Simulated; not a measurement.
## Run report: Ta8N9, geometry relaxation (part 2 of 4)

Ta8N9 (slab, 34 atoms in the cell); DFT PBE+D3(BJ), scalar-relativistic, plane waves, PAW, no spin polarisation; cutoff 420 eV, 4×3×1 k-mesh, Gaussian smearing of 0.1 eV. The structure derives from an entry of the Crystallography Open Database. The input holds or restrains some coordinates. It belongs to a series of runs on one base structure; here: 1 N2 a cell, flat, over a hollow Ta-N site.

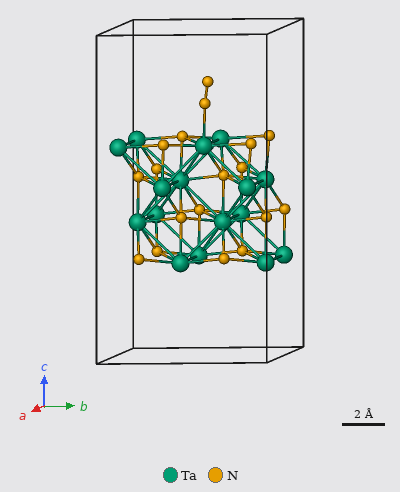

Fig. 1: The geometry at step 13 of the log (ball-and-stick view of the cell of the calculation, with the vacuum cut short, seen slightly off an axis).

### Output, continued
```
relax step   4: F+E_penalty+E_count = -165857.98485949 eV  Δ(F+E_penalty+E_count) = +1.561e-2 eV  max|allowed force component| = 4.543e0 eV/Å  Δτ_max = 0.1949 Å  (5 SCF iters, dr2 threshold 1.00e-4 eV, rejected (line search))
SCF 5 converged in 9 iterations: F = -165858.067990 eV  dr2 = 3.06e-8
relax step   5: F+E_penalty+E_count = -165858.06798995 eV  Δ(F+E_penalty+E_count) = -6.752e-2 eV  max|allowed force component| = 1.717e0 eV/Å  Δτ_max = 0.0950 Å  (9 SCF iters, accepted)
SCF 6 converged in 5 iterations: F = -165858.142287 eV  dr2 = 1.66e-5
relax step   6: F+E_penalty+E_count = -165858.14228703 eV  Δ(F+E_penalty+E_count) = -7.430e-2 eV  max|allowed force component| = 1.256e0 eV/Å  Δτ_max = 0.0975 Å  (5 SCF iters, dr2 threshold 1.00e-4 eV, accepted)
SCF 7 converged in 6 iterations: F = -165858.254919 eV  dr2 = 3.30e-5
relax step   7: F+E_penalty+E_count = -165858.25491945 eV  Δ(F+E_penalty+E_count) = -1.126e-1 eV  max|allowed force component| = 1.919e0 eV/Å  Δτ_max = 0.1463 Å  (6 SCF iters, dr2 threshold 1.00e-4 eV, accepted)
SCF 8 converged in 7 iterations: F = -165858.419296 eV  dr2 = 6.65e-5
relax step   8: F+E_penalty+E_count = -165858.41929593 eV  Δ(F+E_penalty+E_count) = -1.644e-1 eV  max|allowed force component| = 2.683e0 eV/Å  Δτ_max = 0.1951 Å  (7 SCF iters, dr2 threshold 1.00e-4 eV, accepted)
SCF 9 converged in 8 iterations: F = -165858.575575 eV  dr2 = 2.48e-5
relax step   9: F+E_penalty+E_count = -165858.57557457 eV  Δ(F+E_penalty+E_count) = -1.563e-1 eV  max|allowed force component| = 1.485e0 eV/Å  Δτ_max = 0.2000 Å  (8 SCF iters, dr2 threshold 1.00e-4 eV, accepted)
SCF 10 converged in 5 iterations: F = -165858.603603 eV  dr2 = 5.51e-5
relax step  10: F+E_penalty+E_count = -165858.60360302 eV  Δ(F+E_penalty+E_count) = -2.803e-2 eV  max|allowed force component| = 1.438e0 eV/Å  Δτ_max = 0.1944 Å  (5 SCF iters, dr2 threshold 1.00e-4 eV, accepted)
SCF 11 converged in 5 iterations: F = -165858.676264 eV  dr2 = 2.34e-5
relax step  11: F+E_penalty+E_count = -165858.67626380 eV  Δ(F+E_penalty+E_count) = -7.266e-2 eV  max|allowed force component| = 7.595e-1 eV/Å  Δτ_max = 0.2000 Å  (5 SCF iters, dr2 threshold 1.00e-4 eV, accepted)
SCF 12 converged in 6 iterations: F = -165858.701036 eV  dr2 = 4.82e-5
relax step  12: F+E_penalty+E_count = -165858.70103550 eV  Δ(F+E_penalty+E_count) = -2.477e-2 eV  max|allowed force component| = 3.512e-1 eV/Å  Δτ_max = 0.2000 Å  (6 SCF iters, dr2 threshold 1.00e-4 eV, accepted)
SCF 13 converged in 7 iterations: F = -165858.714931 eV  dr2 = 2.56e-6
relax step  13: F+E_penalty+E_count = -165858.71493106 eV  Δ(F+E_penalty+E_count) = -1.390e-2 eV  max|allowed force component| = 1.836e-1 eV/Å  Δτ_max = 0.2000 Å  (7 SCF iters, dr2 threshold 2.64e-5 eV, accepted)
SCF 14 converged in 6 iterations: F = -165858.722918 eV  dr2 = 5.06e-6
relax step  14: F+E_penalty+E_count = -165858.72291800 eV  Δ(F+E_penalty+E_count) = -7.987e-3 eV  max|allowed force component| = 3.898e-1 eV/Å  Δτ_max = 0.1929 Å  (6 SCF iters, dr2 threshold 7.21e-6 eV, accepted)
SCF 15 converged in 5 iterations: F = -165858.723372 eV  dr2 = 2.36e-5
relax step  15: F+E_penalty+E_count = -165858.72337229 eV  Δ(F+E_penalty+E_count) = -4.543e-4 eV  max|allowed force component| = 6.731e-1 eV/Å  Δτ_max = 0.1986 Å  (5 SCF iters, dr2 threshold 4.16e-5 eV, accepted)
SCF 16 converged in 4 iterations: F = -165858.731094 eV  dr2 = 5.49e-5
relax step  16: F+E_penalty+E_count = -165858.73109371 eV  Δ(F+E_penalty+E_count) = -7.721e-3 eV  max|allowed force component| = 5.823e-2 eV/Å  Δτ_max = 0.0779 Å  (4 SCF iters, dr2 threshold 1.00e-4 eV, accepted)
SCF 17 converged in 6 iterations: F = -165858.731126 eV  dr2 = 2.44e-8
relax step  17: F+E_penalty+E_count = -165858.73112550 eV  Δ(F+E_penalty+E_count) = -3.179e-5 eV  max|allowed force component| = 5.741e-2 eV/Å  Δτ_max = 0.0000 Å  (6 SCF iters, accepted)
SCF 18 converged in 8 iterations: F = -165858.731209 eV  dr2 = 4.92e-8
relax step  18: F+E_penalty+E_count = -165858.73120896 eV  Δ(F+E_penalty+E_count) = -8.345e-5 eV  max|allowed force component| = 5.117e-2 eV/Å  Δτ_max = 0.0655 Å  (8 SCF iters, accepted)
SCF 19 converged in 5 iterations: F = -165858.732146 eV  dr2 = 1.03e-6
relax step  19: F+E_penalty+E_count = -165858.73214606 eV  Δ(F+E_penalty+E_count) = -9.371e-4 eV  max|allowed force component| = 6.789e-2 eV/Å  Δτ_max = 0.0437 Å  (5 SCF iters, dr2 threshold 2.08e-6 eV, accepted)
SCF 20 converged in 5 iterations: F = -165858.732308 eV  dr2 = 2.96e-7
relax step  20: F+E_penalty+E_count = -165858.73230838 eV  Δ(F+E_penalty+E_count) = -1.623e-4 eV  max|allowed force component| = 1.573e-2 eV/Å  Δτ_max = 0.0229 Å  (5 SCF iters, dr2 threshold 3.66e-6 eV, accepted)
iter 1 solved again at ethr=8.62e-11 eV; its pass at ethr=3.10e-3 eV (dr2=2.57e-7 eV) is discarded
SCF iter   1: F=—  HF=-165858.732809 eV  |F-HF|=—  |Δ(HF+E_count)|=         —  Δρ=5.06e-6  dr2=2.51e-7  ethr=8.62e-11  p=0.035 e·Å  D=5.93e-3 V/Å  ΔV_dip=-0.14 eV  dr2_dipole=1.61e-8  V_vac-E_F(+/−)=4.05/4.20 eV  ⟨swp⟩=3.0  Hψ=3570  notcnv=0
efield: sawtooth ramp at fractional position 0.9890 (handed on by an earlier solve), width 0.0400; the density the first Hamiltonian is built on has a dipole p = 0.035 e·Å; the dipole correction subtracts the counter field D = 5.93e-3 V/Å, which shifts the + side's vacuum level by -0.14 eV against the − side's; the planar-averaged density in the ramp window peaks in size at 3.0e-6 e/Å³
preconditioner: auto → LDOS  [metal: Δε(μ)=0.014 eV  Ē_g=8.646 eV  σ=0.100 eV  W_gap=0.08  n_scr=178 (ndim 8)  ℏωp=14.6 eV  f_vac=0.580  D(μ)=21.82/eV (n_scr^D=126)  β→1.0]
SCF iter   2: F=—  HF=-165858.732309 eV  |F-HF|=—  |Δ(HF+E_count)|=   5.01e-4  Δρ=4.63e-6  dr2=2.44e-7  ethr=8.44e-11  p=0.035 e·Å  D=5.93e-3 V/Å  ΔV_dip=-0.14 eV  dr2_dipole=1.13e-8  V_vac-E_F(+/−)=4.05/4.20 eV  ⟨swp⟩=4.0  Hψ=2746  notcnv=0
SCF iter   3: F=-165858.732309 eV  HF=-165858.732309 eV  |F-HF|=2.51e-8  |Δ(HF+E_count)|=   3.03e-8  Δρ=2.19e-6  dr2=5.84e-8  ethr=3.36e-11  p=0.035 e·Å  D=5.93e-3 V/Å  ΔV_dip=-0.14 eV  dr2_dipole=3.75e-9  V_vac-E_F(+/−)=4.05/4.20 eV  ⟨swp⟩=12.9  Hψ=10728  notcnv=0
SCF 21 converged in 3 iterations: F = -165858.732309 eV  dr2 = 5.84e-8
relax step  21: F+E_penalty+E_count = -165858.73230856 eV  Δ(F+E_penalty+E_count) = -1.775e-7 eV  max|allowed force component| = 1.570e-2 eV/Å  Δτ_max = 0.0000 Å  (3 SCF iters, accepted)
WARN: The output density's exchange-correlation potential varies sharply where the density is thin. Do not read a vacuum level from v_tot or v_xc, or from such a field of the output density. On a cell that repeats whose density bears no net charge and no dipole along the vacuum's axis use v_es (v_loc + v_h of the components); under efield.dipole_correction with no amplitude use v_es + v_field, which holds any external_charges[].barrier, or the levels of the report's work_function block, which leave it out; under a non-zero efield.amplitude the vacuum is tilted and has no level; on a cell that repeats and bears such a dipole with no correction it is tilted too, and efield.dipole_correction with no amplitude gives each side of its ramp a level where efield: is served; in a cell that repeats whose density bears a net charge (total_charge, or a fill off its count) it is curved and has none; of a slab under crystal.periodic whose density bears no net charge use v_es, which has a level on each side, short of where the two are joined; of another it falls or rises all the way out and has none; of a slab beside external_charges read slab_vacuum_level instead, which it has where they leave it neutral. The grid or the basis barely resolves most such structure, and the values can differ between equally converged runs; as a rule a tighter scf.convergence.dr2_threshold does not remove it. Where the density itself ripples (under the LDA too) a higher basis.ecutwfc lessens it. The files hold the spikes' plane waves up to the density's cutoff. Files: v_tot_of_output_density and the like, and their columns of v_z.tsv (output.write_potential); v_xc_of_output_density and the like, and their columns of v_comp_z.tsv (output.write_potential_components). Measured: with its Gaussian average of σ = 0.25 Å subtracted twice, the exchange-correlation potential is over 0.1 eV at 889 of the grid points where the equally averaged density (valence and model cores) is under 1e-3 e/Å³, and 0.555 eV at the most among them, at an averaged density of 2.2e-4 e/Å³. The input density's (outcome.potential() and, of a run that writes arrays, v_tot and v_xc) is over 0.1 eV, so measured, at 908 points of its own thin density, 0.560 eV at the most. See output.write_potential in the manual, Limitations
SCF converged after 3 iterations
Free energy (F): -165858.732309 eV
Harris-Foulkes:  -165858.732309 eV  (|F-HF|=2.51e-8)
Internal energy: -165858.623192 eV  (E = F + TS)
E sigma→0 (E₀):  -165858.677750 eV
Entropy (-TS):   -0.109117 eV (-3.209 meV/atom)
Fermi energy:    3.904335 eV
Dipole field:    D = 0.005891 V/Å  (p = 0.035168 e·Å, saw-weighted, corrected)
Work function:   Φ+ = 4.0530 eV   Φ− = 4.1946 eV
Levels:          The Fermi level and band energies are counted from a zero that moves with the ramp; work functions are not
--- Per-component energies (eV) ---
  E_band       = -5514.626972
  E_kinetic    = 8195.868276
  E_local      = -327270.249023  (includes V_loc(G=0)·N_el)
  E_nonlocal   = 1052.782510
  E_hartree    = 159645.996309
  E_xc         = -4572.322802
  E_vxc        = -4633.517052  (∫ρ·V_xc dr)
  E_paw        = -136636.690681  (= ΣΔE_a)
  E_vpaw       = -2153.421742  (= ΣTr[D̂ρ^β])
  E_aug_tail   = 0.003655  (compensation charges beyond the density's cutoff)
  E_efield     = 0.000104  (sawtooth field / dipole correction)
  E_vefield    = 1.927374  (∫n·V_field dr)
  E_ewald      = 133736.524257
  E_disp       = -10.535796  (pairwise vdW)
  E_smearing   = -0.109117  (= −TS)
  E_closure    = -0.000000  (closes the sum)
  Σ components = -165858.732309   (vs F -165858.732309, Δ=0.00e0)
--- Forces (eV/Å), atoms counted from 1 ---
  atom   1  Ta    -0.00104891     0.25956360     0.30191614
  atom   2  Ta     0.00122185     0.24406861     0.31935526
  atom   3  Ta     0.00467786     0.25983169     0.30031819
  atom   4  Ta     0.00538967     0.24979751     0.32468661
  atom   5  N      0.00331826    -0.52544414     0.49365635
  atom   6  N     -0.00103266    -0.49084846     0.44612039
  atom   7  N     -0.00119789    -0.52134167     0.46567584
  atom   8  N     -0.00259966    -0.49280927     0.44701817
  atom   9  Ta    -0.05041508     0.20236979    -0.30726158
  atom  10  Ta    -0.00201872     0.16529200    -0.40532929
  atom  11  Ta     0.04890802     0.20438322    -0.30602769
  atom  12  Ta     0.00371325     0.12799985    -0.40662089
  atom  13  N     -0.00489396     0.15860533    -0.46152496
  atom  14  N     -0.00317076     0.03286617    -0.36828976
  atom  15  N     -0.00305076     0.08178324    -0.47340434
  atom  16  N      0.00192264     0.03314025    -0.37104502
  atom  17  Ta     0.00048774     0.00220826     0.00122101
  atom  18  Ta     0.00036231     0.00388953     0.00109507
  atom  19  Ta     0.00243708     0.00791686     0.01570261
  atom  20  Ta    -0.00151037    -0.00260683     0.00049514
  atom  21  N     -0.00004059     0.00300140     0.00140775
  atom  22  N      0.00019609     0.00083194    -0.00346578
  atom  23  N      0.00078236    -0.00261602    -0.00306236
  atom  24  N      0.00049170     0.00067688    -0.00329414
  atom  25  Ta    -0.00065873     0.00286165    -0.00290877
  atom  26  Ta    -0.00112680     0.00577451     0.00316782
  atom  27  Ta    -0.00031725    -0.00232476     0.00055156
  atom  28  Ta     0.00552413    -0.00853831    -0.01110374
  atom  29  N      0.00038473     0.00165225    -0.00054905
  atom  30  N     -0.00461789    -0.00087932     0.00125301
  atom  31  N      0.00072744    -0.00072016    -0.00256463
  atom  32  N      0.00061157     0.00042525     0.00625100
  atom  33  N      0.00151388     0.00047112    -0.00999862
  atom  34  N     -0.00498667    -0.00125214     0.00666910
  max |Σ_I F_I| component: 1.10e-4 eV/Å
--- Band table (eV; the first three rows and the last of 7) ---
  k-point 0: bands = ["-64.7096", "-64.7070", "-64.6708", "-64.6705", "-64.6664", "-64.6235", "-64.5915", "-64.4576", "-64.4016", "-64.3624", "-64.3060", "-64.2652", "-64.2455", "-64.2127", "-64.2082", "-64.1780", "-31.7912", "-31.6127", "-31.6111", "-31.5970", "-31.5278", "-31.5116", "-31.5091", "-31.4678", "-31.4611", "-31.4466", "-31.3941", "-31.3674", "-31.3615", "-31.3574", "-31.3500", "-31.3445", "-31.3353", "-31.2675", "-31.2363", "-31.2192", "-31.1044", "-31.0957", "-31.0720", "-31.0506",
      "-31.0486", "-31.0143", "-30.9966", "-30.9461", "-30.9203", "-30.8985", "-30.8579", "-30.8157", "-30.8069", "-30.8042", "-30.7571", "-30.7108", "-30.6906", "-30.6843", "-30.6796", "-30.6763", "-30.6677", "-30.6489", "-30.6475", "-30.6181", "-30.5665", "-30.5339", "-30.4200", "-30.3741", "-20.0564", "-13.2638", "-12.1705", "-11.7842", "-11.7575", "-11.6840", "-11.6561", "-11.5553", "-11.5093", "-11.3769", "-10.9273", "-10.8927", "-10.8087", "-10.7934", "-10.3917", "-10.3279",
      "-10.2819", "-7.1365", "-4.5039", "-3.8707", "-3.8255", "-3.7905", "-3.7737", "-3.7583", "-3.3467", "-3.1851", "-3.1490", "-3.1010", "-3.0011", "-2.9368", "-2.7673", "-2.7192", "-2.5954", "-2.4796", "-2.3867", "-2.1851", "-2.1592", "-1.7789", "-1.6076", "-1.5915", "-1.4896", "-1.2345", "-1.1934", "-1.1637", "-1.0841", "-1.0129", "-0.9900", "-0.9532", "-0.7584", "-0.7250", "-0.6411", "-0.5712", "-0.4243", "-0.3859", "-0.1997", "-0.1639",
      "-0.1170", "0.0179", "0.0447", "0.0899", "0.1123", "0.3271", "0.3310", "0.4338", "0.6537", "0.8107", "0.9427", "0.9927", "1.1312", "1.2970", "1.5237", "1.6461", "1.7140", "1.8399", "2.1548", "2.5238", "2.5595", "2.9092", "3.1833", "3.2624", "3.2820", "3.5398", "3.7883", "4.0504", "4.0883", "4.2401", "4.2469", "4.4156", "4.5236", "4.6188", "4.8964", "5.0193", "5.1758", "5.4322", "5.5637", "5.6387",
      "5.6985", "5.7710", "6.0353", "6.1339", "6.1939", "6.2371", "6.4868", "6.5408", "6.8047", "6.8557", "6.8995", "6.9071", "6.9514", "7.1233", "7.1584", "7.2238", "7.2255", "7.3593", "7.4186", "7.4681", "7.4712", "7.6007", "7.8731"]
  k-point 1: bands = ["-64.7089", "-64.7076", "-64.6708", "-64.6705", "-64.6664", "-64.6235", "-64.5916", "-64.4576", "-64.4016", "-64.3624", "-64.3062", "-64.2652", "-64.2449", "-64.2131", "-64.2082", "-64.1780", "-31.7895", "-31.6038", "-31.6022", "-31.5506", "-31.5367", "-31.5187", "-31.5053", "-31.4753", "-31.4634", "-31.4522", "-31.4179", "-31.3843", "-31.3768", "-31.3577", "-31.3400", "-31.3366", "-31.3278", "-31.2780", "-31.2756", "-31.2269", "-31.0945", "-31.0705", "-31.0693", "-31.0540",
      "-31.0442", "-31.0146", "-30.9962", "-30.9435", "-30.9220", "-30.9015", "-30.8603", "-30.8075", "-30.8067", "-30.7678", "-30.7481", "-30.7075", "-30.7048", "-30.6999", "-30.6908", "-30.6884", "-30.6630", "-30.6483", "-30.6473", "-30.6057", "-30.5673", "-30.5420", "-30.4142", "-30.3782", "-20.0564", "-13.0089", "-12.3786", "-11.9932", "-11.6754", "-11.6646", "-11.6426", "-11.5560", "-11.5096", "-11.2682", "-11.0550", "-10.8064", "-10.7910", "-10.7699", "-10.4873", "-10.3446",
      "-10.2766", "-7.1354", "-4.1758", "-3.8874", "-3.8303", "-3.7763", "-3.7748", "-3.6746", "-3.6544", "-3.5470", "-3.5163", "-3.1432", "-3.0837", "-2.9547", "-2.8989", "-2.8811", "-2.6302", "-2.6042", "-2.3335", "-2.3053", "-2.2969", "-1.9726", "-1.4381", "-1.3947", "-1.3622", "-1.0879", "-0.9960", "-0.9826", "-0.9724", "-0.9653", "-0.8475", "-0.8414", "-0.4976", "-0.4541", "-0.4448", "-0.3635", "-0.2956", "-0.2507", "-0.2209", "-0.0877",
      "-0.0715", "-0.0253", "0.0389", "0.0841", "0.1983", "0.2570", "0.3581", "0.3763", "0.5755", "0.6873", "0.7376", "0.8426", "1.2573", "1.2742", "1.3244", "2.1492", "2.2014", "2.2314", "2.5018", "2.6413", "2.6491", "2.9085", "2.9975", "3.1360", "3.1381", "3.6058", "3.7464", "3.9110", "3.9228", "3.9623", "4.1641", "4.3263", "4.6455", "4.6916", "4.7823", "4.8953", "5.1960", "5.2796", "5.3227", "5.3858",
      "5.5338", "5.6960", "5.7458", "5.8666", "6.0853", "6.1419", "6.2595", "6.6771", "6.7302", "6.7723", "6.9511", "6.9714", "6.9914", "7.0692", "7.1583", "7.2060", "7.2202", "7.4091", "7.5527", "7.5556", "7.5805", "7.6779", "7.7264"]
```

Timing: the PBE+D3(BJ) relaxation behind this (34 atoms in its input) needed 23 min (wall time) on 4 threads of Arm Neoverse V2, with a peak memory of 3.9 GiB. The command was `dft run input.yaml --threads 4 --pin off --max-ram 10240MiB --backend cpu --events-out ev --progress --plain --runs-dir out`. The host was shared, so the time is rough. The program was a development build.
